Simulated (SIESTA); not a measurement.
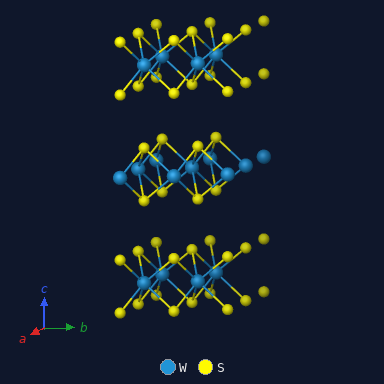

System: WS₂, space group P3m1 (No. 156). The picture shows the slab (repeated in the plane, vacuum cut away).

Structure:
```cif
data_structure
_symmetry_space_group_name_H-M 'P 1'
_symmetry_Int_Tables_number 1
_cell_length_a 3.1830
_cell_length_b 3.1830
_cell_length_c 28.5322
_cell_angle_alpha 90.000
_cell_angle_beta 90.000
_cell_angle_gamma 120.000
_cell_volume 250.34
loop_
_atom_site_label
_atom_site_type_symbol
_atom_site_fract_x
_atom_site_fract_y
_atom_site_fract_z
_atom_site_occupancy
W1 W 0.66667 0.33333 0.43436 1
W2 W 0.66667 0.33333 0.88553 1
W3 W 0.00000 0.00000 0.65929 1
S1 S 0.66667 0.33333 0.60463 1
S2 S 0.00000 0.00000 0.37971 1
S3 S 0.00000 0.00000 0.83085 1
S4 S 0.66667 0.33333 0.71395 1
S5 S 0.00000 0.00000 0.48903 1
S6 S 0.00000 0.00000 0.94019 1
```

Calculation (SIESTA 5.4.2): DFT in numerical atomic orbitals with pseudopotentials, no spin polarisation; energies at scaled volumes of the given cell, shape and fractions fixed, counted from the fit's minimum, third-order Birch-Murnaghan fit. Level: LDA.

| setting | value |
| --- | --- |
| k mesh | 8×8×1 |
| occupations | Fermi–Dirac |
| smearing width | 0.05 eV |
| potentials | PseudoDojo 0.4 standard, converted to PSML, two zetas on semicore shells |
| program settings | basis DZP, mesh cutoff 800 Ry |

What does the calculation give for the energy against volume? The volume takes the values 26.15, 26.70, 27.26, 27.82, 28.37, 28.93, 29.48 Å³/atom.

A third-order Birch–Murnaghan fit gives V0 = 27.32 Å³/atom, B0 = 113 GPa and B′ = 4.4. The energy is 19.15 meV/atom at volume 26.15 Å³/atom and 52.80 meV/atom at 29.48 Å³/atom; the lowest computed point is at volume 27.26 Å³/atom (0.05 meV/atom).

```json
{"volume (Å³/atom)": "26.15", "energy (meV/atom)": "19.15"}
{"volume (Å³/atom)": "26.70", "energy (meV/atom)": "5.09"}
{"volume (Å³/atom)": "27.26", "energy (meV/atom)": "0.05"}
{"volume (Å³/atom)": "27.82", "energy (meV/atom)": "3.08"}
{"volume (Å³/atom)": "28.37", "energy (meV/atom)": "13.39"}
{"volume (Å³/atom)": "28.93", "energy (meV/atom)": "30.20"}
{"volume (Å³/atom)": "29.48", "energy (meV/atom)": "52.80"}
```

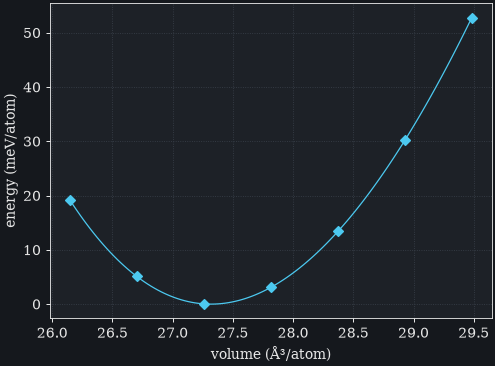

Limits of the calculation: mulliken charges mean little with such far-reaching orbitals; short basis over semicore shells; the atomic fractions, and in a volume scan the shape, are frozen while scaling, which makes layered, chain and framework solids too stiff.

A run of the LDA equation of state behind this (9 atoms in its input) took 44 min of wall time on one thread of Intel Xeon at 2.5 GHz (Skylake/Cascade Lake). The host was shared, so the time is rough.
